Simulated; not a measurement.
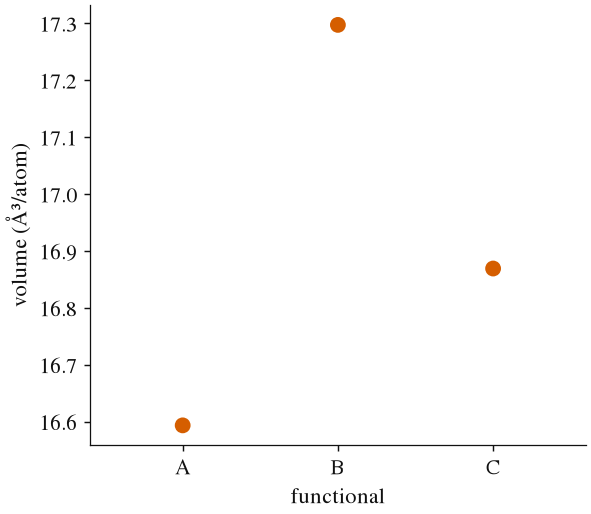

The picture above shows the volume by functional for ScAl₃, space group Pm-3m (No. 221). The labels are replaced by letters. In alphabetical order the cases are: PBE; PBE+D3(BJ); PBEsol.

Cell as given: a = 4.088 Å, b = 4.088 Å, c = 4.088 Å, α = 90.00°, β = 90.00°, γ = 90.00°; 4 atoms.

Computed with an electronic-structure code: volume and cell lengths of one structure relaxed by several density functionals; plane waves with PAW datasets, Γ-centred k mesh. All runs: no spin polarisation.

```csv
setting,value
occupations,Gaussian
smearing width,0.1 eV
```

The space group named is that of the starting cell.

Q: Which letter stands for which functional?

A: A: PBE+D3(BJ) (16.6 Å³/atom); B: PBE (17.3 Å³/atom); C: PBEsol (16.9 Å³/atom).

Cost: 3 of the runs behind this (inputs of 4 atoms) took 10 to 17 s of wall time each, on 1 to 4 threads of AMD EPYC (Zen 3) or Intel Xeon 6975P-C (Granite Rapids). The hosts were shared with other jobs. The program was a development build.
